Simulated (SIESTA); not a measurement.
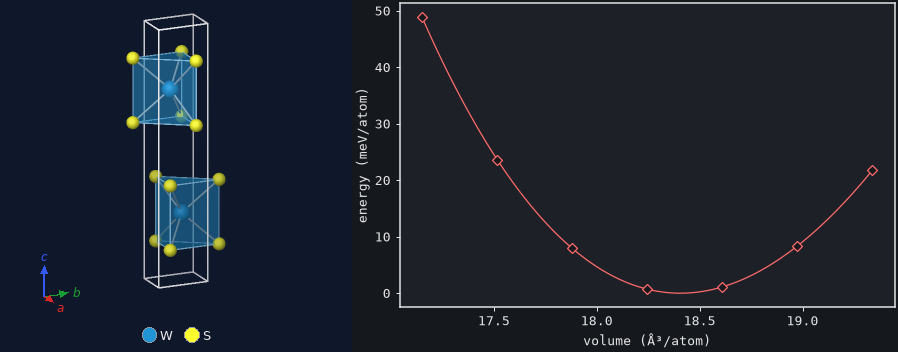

Computed with SIESTA 5.4.2: DFT in numerical atomic orbitals with pseudopotentials, no spin polarisation; energies at scaled volumes of the given cell, shape and fractions fixed, counted from the fit's minimum, third-order Birch-Murnaghan fit. Level: PBE with D3(BJ).

k mesh 7×7×2; occupations Fermi–Dirac; smearing width 0.05 eV; potentials PseudoDojo 0.4 standard, converted to PSML; program settings basis DZP, mesh cutoff 800 Ry.

Cell as given: a = 3.180 Å, b = 3.180 Å, c = 12.500 Å, α = 90.00°, β = 90.00°, γ = 120.00°; 6 atoms.

Caption: Energy against volume for WS₂, space group P6_3/mmc (No. 194). The conventional cell is drawn beside the plot.

A third-order Birch–Murnaghan fit gives V0 = 18.41 Å³/atom, B0 = 161 GPa and B′ = 4.4. The energy is 48.85 meV/atom at volume 17.15 Å³/atom and 21.78 meV/atom at 19.34 Å³/atom; the lowest computed point is at volume 18.25 Å³/atom (0.72 meV/atom), in a single well.

Limits of the calculation: mulliken charges mean little with such far-reaching orbitals; short basis over semicore shells; the atomic fractions, and in a volume scan the shape, are frozen while scaling, which makes layered, chain and framework solids too stiff.

Run time: the PBE+D3(BJ) equation of state behind this (6 atoms in its input) took 9.8 min on one thread of Arm Neoverse V2. The host was shared with other jobs, which can slow a run.
